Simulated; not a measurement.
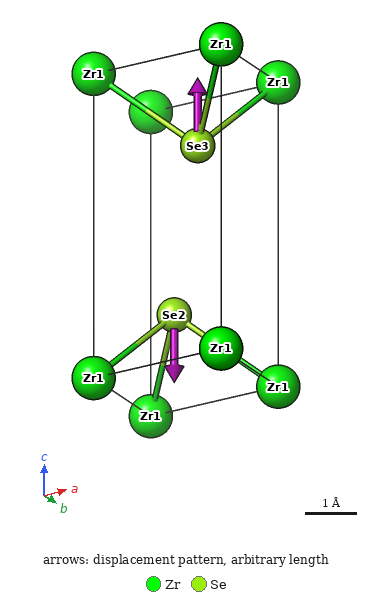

One vibrational mode of solid ZrSe$_{2}$ at the zone centre. Displacements are drawn as purple arrows; their common scale and sign are arbitrary. A ball-and-stick model of the cell of the calculation, seen from a free direction.

Theory: DFT PBEsol, scalar-relativistic, plane waves, PAW. Set-up: plane-wave cutoff 420 eV; k-point mesh 12 × 12 × 6; occupations gaussian; smearing width 0.02 eV; no spin polarisation.

Frequencies are those without the non-analytic (LO–TO) term.

**Give the symmetry, activity and frequency of this mode.**

This is the A₁g mode at 190 cm⁻¹, optical level 3 of 4, counted from below, Raman-active by symmetry. The Zr atoms stay at rest; all motion is along c; atoms of one kind move against one another, with no net shift of their sublattice.

Run time: the PBEsol phonon run behind this took 3.5 min of wall time on one thread of Arm Neoverse V2, with a peak memory of 1.7 GiB. The host was shared with other jobs. The program was a development build.
